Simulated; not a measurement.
# A series of single points on AlCu$_{3}$

System: AlCu$_{3}$ (4 atoms in the cell).
Method: DFT PBE, scalar-relativistic, plane waves, PAW, PAW set soft_1, no spin polarisation.

The 6 runs differ only in the geometry, by a strain of the cell at fixed fractional positions. Against run 3, the strain is εxx = −0.48 η, εyy = −0.48 η and εzz = η. The structure derives from a Materials Project entry.

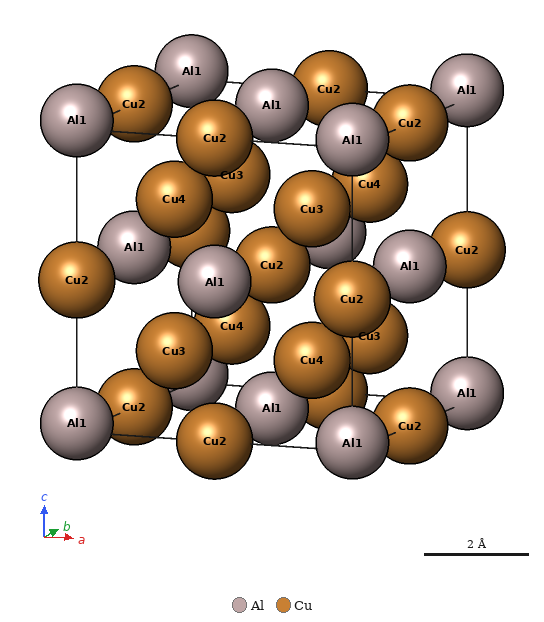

Figure 1. The structure of run 3 (spheres-only view of the cell 4 times as large as that of the calculation, set on its symmetry axes, seen slightly off an axis; atoms are numbered from 1 in the order of the input). An atom can appear more than once, as a periodic image.

## Input of run 3
```yaml
crystal:
  lattice:
    - [0.0, 2.9606825246, 2.8583982818]
    - [2.9606825246, 0.0, 2.8583982818]
    - [2.9606825246, 2.9606825246, 0.0]
  atoms:
    - { symbol: Al, position: [-0.0280189785, 0.0280189785, -0.0280189785] }
    - { symbol: Cu, position: [0.4984263841, 0.5015736159, 0.4984263841] }
    - { symbol: Cu, position: [0.2567352165, 0.2432647835, 0.2567352165] }
    - { symbol: Cu, position: [0.7567352165, 0.7432647835, 0.7567352165] }
basis:
  ecutwfc: 520.0
kpoints:
  mp_grid: { grid: [12, 12, 12] }
hamiltonian:
  xc: pbe
  pseudopotentials: { kind: paw, paw: { folder: soft_1 } }
scf:
  occupations: { method: gaussian, width: 0.15 }
output:
  forces: true
  stress: true
  eigenvalues: true
```

Command:
```bash
dft run input.yaml --threads 2 --pin off --max-ram 4096MiB --backend cpu --events-out ev --progress --plain --runs-dir out
```

Lattice vectors (Å) and fractional positions of run 3:
```
   0.000000    2.960683    2.858398
   2.960683    0.000000    2.858398
   2.960683    2.960683    0.000000
Al -0.028019  0.028019 -0.028019
Cu  0.498426  0.501574  0.498426
Cu  0.256735  0.243265  0.256735
Cu  0.756735  0.743265  0.756735
```

Run 2 differs from it as follows:
```diff
-    - [0.0, 2.9606825246, 2.8583982818]
-    - [2.9606825246, 0.0, 2.8583982818]
-    - [2.9606825246, 2.9606825246, 0.0]
+    - [0.0, 2.9949236016, 2.7899161278]
+    - [2.9949236016, 0.0, 2.7899161278]
+    - [2.9949236016, 2.9949236016, 0.0]
```

## Results, with one run withheld

| run | strain parameter η (%) | free energy per atom, from the lowest run given (meV) | pressure (GPa) |
| --- | --- | --- | --- |
| 1 | −4.7814 | 9.91 | 2.35 |
| 2 | −2.3958 | ? | ? |
| 3 | 0.0000 | 3.00 | 1.49 |
| 4 | 2.3856 | 1.68 | 1.37 |
| 5 | 4.7712 | 0.99 | 1.40 |
| 6 | 7.1670 | 0.00 | 1.55 |

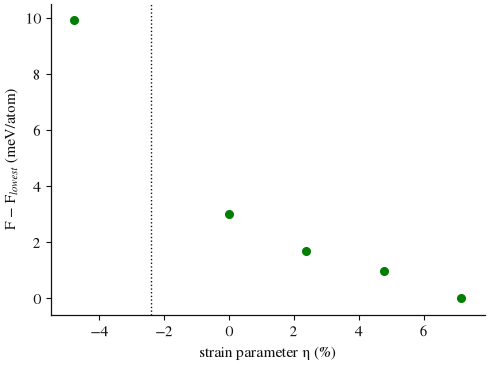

Figure 2. Free energy per atom of the runs given; the dotted line marks run 2.

What should run 2 give?

A cubic polynomial in the coordinate, fitted to the 5 runs given, misses them by at most 0.04 meV per atom. With x = η − 1.9085, it reads F = 1.9056 − 0.42251 x + 0.057481 x² − 0.0087074 x³ (meV per atom). At run 2 it gives 5.48 meV per atom, and the run itself gives 5.19. The fit has no minimum inside this range.

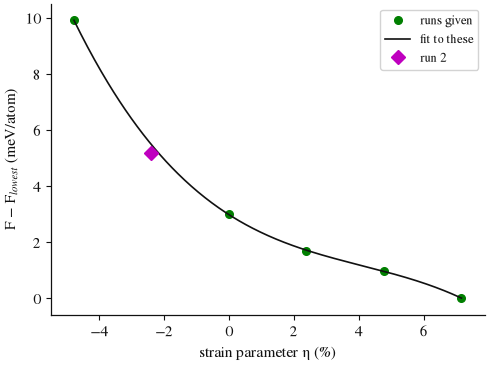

Figure 3. The fit and the withheld run.

## Output, shortened to warnings, some set-up lines, iterations and results (run 2)
```
Basis set: ecut = 520 eV, 1371 PW (Γ), exchange–correlation on 64×64×64 points (8 copies of the dense FFT grid, shifted against one another)
Symmetry: 4 space group operations
k-points: 280 of 1728 (time reversal used)
Initial density: superposition of atomic densities (chi_scale 0.1, normalization cell, long waves kept (reshape's long-wave potential 0.00 eV rms))
[...]
SCF iter   1: F=—  HF=-20417.871105 eV  |F-HF|=—  |Δ(HF+E_count)|=         —  Δρ=2.87e-1  dr2=2.71e1  ethr=3.10e-3  ⟨swp⟩=4.7  Hψ=33779  notcnv=0
SCF iter   2: F=—  HF=-20414.390388 eV  |F-HF|=—  |Δ(HF+E_count)|=    3.48e0  Δρ=7.69e-2  dr2=2.70e0  ethr=3.10e-3  ⟨swp⟩=2.0  Hψ=21755  notcnv=0  defer=336
SCF iter   3: F=—  HF=-20413.743532 eV  |F-HF|=—  |Δ(HF+E_count)|=   6.47e-1  Δρ=4.91e-2  dr2=1.12e0  ethr=3.10e-3  ⟨swp⟩=2.0  Hψ=13441  notcnv=0  defer=353
SCF iter   4: F=—  HF=-20413.561315 eV  |F-HF|=—  |Δ(HF+E_count)|=   1.82e-1  Δρ=1.01e-2  dr2=5.53e-2  ethr=1.86e-3  ⟨swp⟩=2.0  Hψ=14911  notcnv=0  defer=353
SCF iter   5: F=—  HF=-20413.598967 eV  |F-HF|=—  |Δ(HF+E_count)|=   3.77e-2  Δρ=7.10e-3  dr2=1.42e-2  ethr=9.21e-5  ⟨swp⟩=2.0  Hψ=18408  notcnv=0  defer=357
SCF iter   6: F=—  HF=-20413.595467 eV  |F-HF|=—  |Δ(HF+E_count)|=   3.50e-3  Δρ=1.36e-3  dr2=6.37e-4  ethr=2.37e-5  ⟨swp⟩=2.0  Hψ=17478  notcnv=0  defer=357
SCF iter   7: F=—  HF=-20413.596620 eV  |F-HF|=—  |Δ(HF+E_count)|=   1.15e-3  Δρ=5.44e-4  dr2=1.70e-4  ethr=1.06e-6  ⟨swp⟩=2.0  Hψ=18148  notcnv=0  defer=357
SCF iter   8: F=—  HF=-20413.596586 eV  |F-HF|=—  |Δ(HF+E_count)|=   3.35e-5  Δρ=1.27e-4  dr2=1.20e-5  ethr=2.84e-7  ⟨swp⟩=2.0  Hψ=13981  notcnv=0  defer=357
SCF iter   9: F=—  HF=-20413.596586 eV  |F-HF|=—  |Δ(HF+E_count)|=   3.78e-7  Δρ=3.34e-5  dr2=6.66e-7  ethr=2.00e-8  ⟨swp⟩=2.0  Hψ=14634  notcnv=0  defer=357
SCF iter  10: F=—  HF=-20413.596586 eV  |F-HF|=—  |Δ(HF+E_count)|=   2.40e-7  Δρ=8.48e-6  dr2=2.24e-8  ethr=1.67e-10  ⟨swp⟩=9.3  Hψ=45907  notcnv=0
SCF iter  11: F=-20413.596586 eV  HF=-20413.596586 eV  |F-HF|=1.75e-8  |Δ(HF+E_count)|=   3.58e-9  Δρ=4.15e-6  dr2=6.01e-9  ethr=3.73e-11  ⟨swp⟩=3.0  Hψ=28081  notcnv=0
SCF 1 converged in 11 iterations: F = -20413.596586 eV  dr2 = 6.01e-9
SCF converged after 11 iterations
Free energy (F): -20413.596586 eV
Harris-Foulkes:  -20413.596586 eV  (|F-HF|=1.75e-8)
Internal energy: -20413.584844 eV  (E = F + TS)
E sigma→0 (E₀):  -20413.590715 eV
Entropy (-TS):   -0.011742 eV (-2.935 meV/atom)
Fermi energy:    14.425803 eV
--- Per-component energies (eV) ---
  E_band       = -1209.001882
  E_kinetic    = 808.595458
  E_local      = -15456.019034  (includes V_loc(G=0)·N_el)
  E_nonlocal   = 2678.331724
  E_hartree    = 6642.184036
  E_xc         = -245.862647
  E_vxc        = -298.041414  (∫ρ·V_xc dr)
  E_paw        = -5913.475382  (= ΣΔE_a)
  E_vpaw       = -2226.239730  (= ΣTr[D̂ρ^β])
  E_aug_tail   = 0.001061  (compensation charges beyond the density's cutoff)
  E_ewald      = -8927.340059
  E_smearing   = -0.011742  (= −TS)
  E_closure    = -0.000000  (closes the sum)
  Σ components = -20413.596586   (vs F -20413.596586, Δ=0.00e0)
--- Forces (eV/Å), atoms counted from 1 ---
  atom   1  Al     0.00000000     1.29588465     0.00000000
  atom   2  Cu     0.00000000     0.20782568     0.00000000
  atom   3  Cu     0.00000000    -0.75185048     0.00000000
  atom   4  Cu     0.00000000    -0.75185048     0.00000000
  max |Σ_I F_I| component: 9.38e-6 eV/Å
--- Stress (GPa, compression-positive) ---
        1.904115       0.000000       0.000000
        0.000000       0.671029       0.000000
        0.000000       0.000000       2.789357
  P = ⅓ Tr σ = 1.7882 GPa (17.882 kbar)
```

Run times: 6 timed runs behind this (PBE single point; inputs of 4 atoms) took 47 to 78 s of wall time each (median 75 s), on 2 threads of Arm Neoverse N1. The hosts were shared, and the program was a development build.
